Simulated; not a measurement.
AlCu3

```
Al Cu
1.0
     5.21964    0.00000    0.00000
    -2.60982    4.52034    0.00000
     0.00000    0.00000    4.23994
Al Cu
2 6
Direct
  0.66667 0.33333 0.25000
  0.33333 0.66667 0.75000
  0.33148 0.16574 0.75000
  0.83426 0.16574 0.75000
  0.83426 0.66852 0.75000
  0.66852 0.83426 0.25000
  0.16574 0.83426 0.25000
  0.16574 0.33148 0.25000
```

Space group P6₃/mmc; a structure taken from a database or generated by program, which may or may not match a known phase; computed pressure about −6 GPa in this cell; computed without spin polarisation.

Theory: DFT PBEsol, scalar-relativistic, plane waves, PAW.

Question: Predict the valence pseudo-density and electron localisation function between the atoms.

Answer: Al–Cu (2.61 Å): ρ at the midpoint is about 0.27 e/Å³, with its minimum of 0.21 e/Å³ about 1.1 Å from Al; the ELF is about 0.40 at the midpoint.
Bader's partition of the density gives Al +1.43 and Cu −0.48 e.

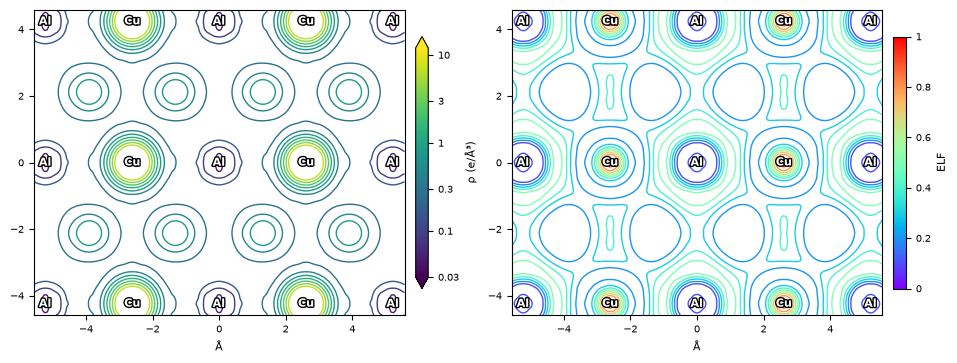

Computed valence pseudo-density and electron localisation function on the (100) plane of the conventional cell, in this order. Atoms just off the plane (Cu, 0.8 Å away) can leave unmarked features too.

The PBEsol single point behind this (8 atoms in its input) needed 3.8 min (wall time) on one thread of Intel Xeon Platinum 8259CL (Skylake/Cascade Lake), with a peak memory of 1.2 GiB. Launch command: `dft run input.yaml --threads 1 --pin off --max-ram 2560MiB --backend cpu --events-out ev --progress --plain --runs-dir out`. The host was shared, and the program was a development build.
